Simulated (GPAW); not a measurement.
**Run report: KLuS$_{2}$, single-point calculation**

KLuS$_{2}$ (R-3m, 4 atoms in the cell), computed with DFT, PBE, numerical atomic orbitals sz(dzp), PAW (GPAW 26.7.0).

The structure derives from an entry of the Crystallography Open Database. The run did not end well. The geometry comes from this level: r2SCAN.

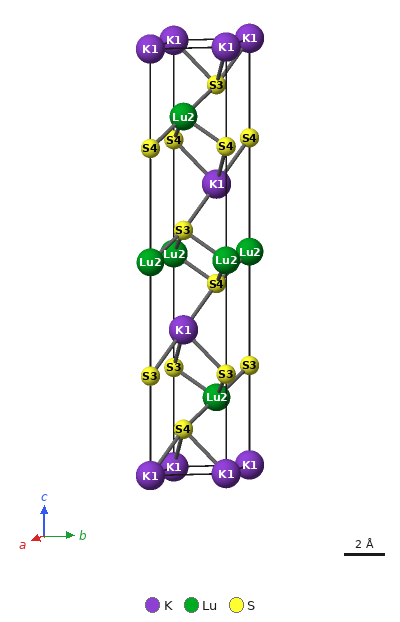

Fig. 1: The structure (ball-and-stick view of the cell 3 times as large as that of the calculation, set on its symmetry axes, seen slightly off an axis; atoms are numbered from 1 in the order of the input).

Input
```python
import json
from ase import Atoms
from gpaw import GPAW, PW, FermiDirac

atoms = Atoms(['K', 'Lu', 'S', 'S'],
              cell=[[1.975715, 1.14068, 7.299524], [-1.975715, 1.14068, 7.299524], [-0.0, -2.281359, 7.299524]],
              scaled_positions=[[-0.0, 0.0, -0.0], [0.5, 0.5, 0.5], [0.233096, 0.233096, 0.233096], [0.766904, 0.766904, 0.766904]],
              pbc=True)
calc = GPAW(mode='lcao', basis='sz(dzp)', h=0.2, xc='PBE', kpts={'size': (6, 6, 6), 'gamma': True},
            occupations=FermiDirac(0.02), maxiter=100, legacy_gpaw=True, txt='gpaw.txt')
atoms.calc = calc
res = {'energy': atoms.get_potential_energy(force_consistent=True)}
res['electrons'] = calc.get_number_of_electrons()
res['k'] = calc.get_ibz_k_points().tolist()
res['levels'] = [calc.get_eigenvalues(kpt=i).tolist() for i in range(len(res['k']))]
points = [[0.0, 0.0, 0.0], [0.5, 0.5, 0.5], [0.817054, 0.182946, 0.5], [0.5, -0.182946, 0.182946], [0.5, 0.0, 0.0], [0.341473, -0.341473, 0.0], [0.658527, 0.0, 0.341473], [0.5, 0.0, 0.5], [0.0, 0.5, 0.5]]
bands = calc.fixed_density(kpts=points, symmetry='off', txt='bands.txt')
res['points'] = [bands.get_eigenvalues(kpt=i).tolist() for i in range(len(points))]
json.dump(res, open('results.json', 'w'))
print('free energy (eV):', round(res['energy'], 5))
```

Command:
```bash
python run.py
```

The program's output
```
___ ___ ___ _ _ _
 |   |   |_  | | | |
 | | | | | . | | | |
 |__ |  _|___|_____|  26.7.0
 |___|_|

OpenMP: False

Versions:

Paths:

Git-hashes:

OMP_NUM_THREADS: 1

Input parameters:
  basis: sz(dzp)
  h: 0.2
  kpts: {gamma: True,
         size: (6, 6, 6)}
  maxiter: 100
  mode: lcao
  occupations: {fixmagmom: False,
                name: fermi-dirac,
                width: 0.02}
  xc: PBE

System changes: positions, numbers, cell, pbc, initial_charges, initial_magmoms

Initialize ...

Memory usage: 104.32 MiB

ValueError: invalid literal for int() with base 10: 'b'
```

Outcome

- outcome: ended with an error
- space group (tolerance 0.01 Å): R-3m (166)
- hardware: 1 thread of Arm Neoverse V1, 24 GiB of memory available, shared host
- wall time: 0.99 s
- peak memory: 0.1 GiB

The run ended with an error.
